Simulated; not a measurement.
A structure file:

```yaml
crystal:
  lattice:
    - [4.17939, 0.00000, 0.00000]
    - [0.00000, 4.17939, 0.00000]
    - [0.00000, 0.00000, 4.17939]
  atoms:
    - { symbol: Ti, position: [0.00000, 0.00000, 0.00000] }
    - { symbol: H, position: [0.50000, 0.00000, 0.00000] }
    - { symbol: Ti, position: [0.00000, 0.50000, 0.50000] }
    - { symbol: H, position: [0.50000, 0.50000, 0.50000] }
    - { symbol: Ti, position: [0.50000, 0.00000, 0.50000] }
    - { symbol: H, position: [0.00000, 0.00000, 0.50000] }
    - { symbol: Ti, position: [0.50000, 0.50000, 0.00000] }
    - { symbol: H, position: [0.00000, 0.50000, 0.00000] }
```

Describe what this structure looks like.

Answer. Its composition is TiH. The lattice is face-centred cubic and the space group Fm-3m (No. 225). The prototype is rock salt (NaCl type). It has 8 atoms to the cell (4 Ti, 4 H). About every Ti there are six H in an octahedral arrangement at 2.09 Å. About every H there are six Ti in an octahedral arrangement at 2.09 Å. Some metal-metal contacts may not be counted. The bonds build a three-dimensional framework.

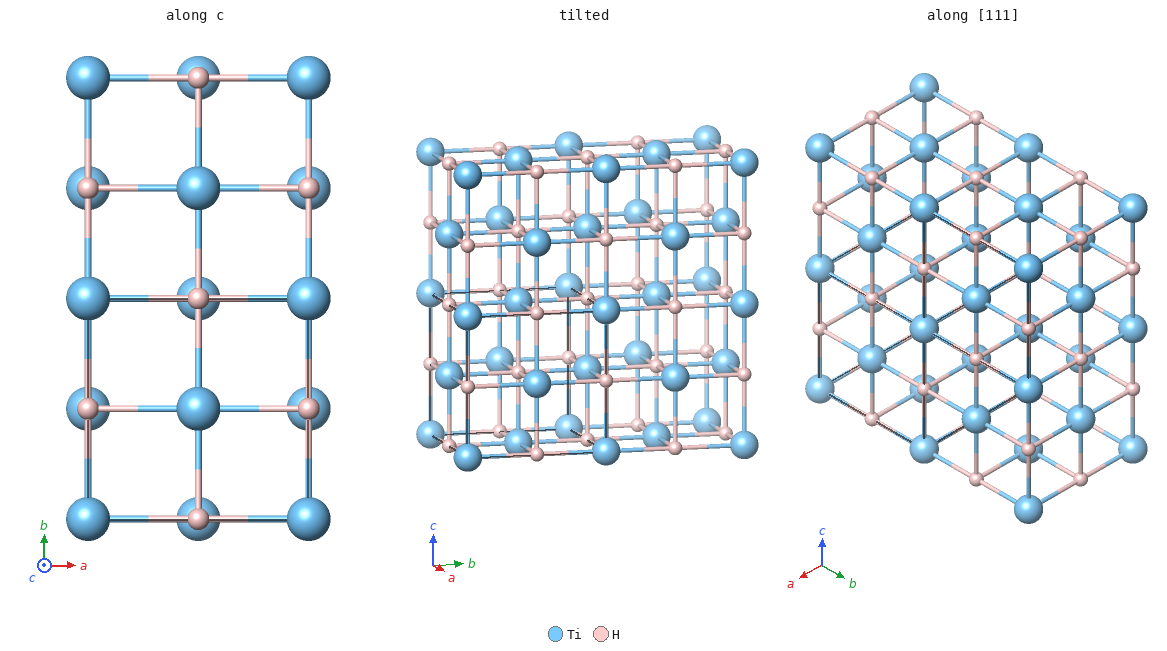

Ball-and-stick model, viewed along the c axis, slightly off an axis and along [111]. A 1×2×2 array of cells is drawn; the conventional unit cell has the solid edges.

It goes back to a structure listed in the Materials Project. Earlier steps of the study may have refined or changed the cell and positions. A calculation with the program used it as input.

Timing: the PBEsol single point behind this (2 atoms in its input) took 7.6 s of wall time on one thread of Arm Neoverse N1, with a peak memory of 0.33 GiB. Launch command: `dft run input.yaml --threads 1 --pin off --max-ram 1228MiB --backend cpu --events-out ev --progress --plain --runs-dir out`. The host was shared, so the time is rough. The program was a development build.
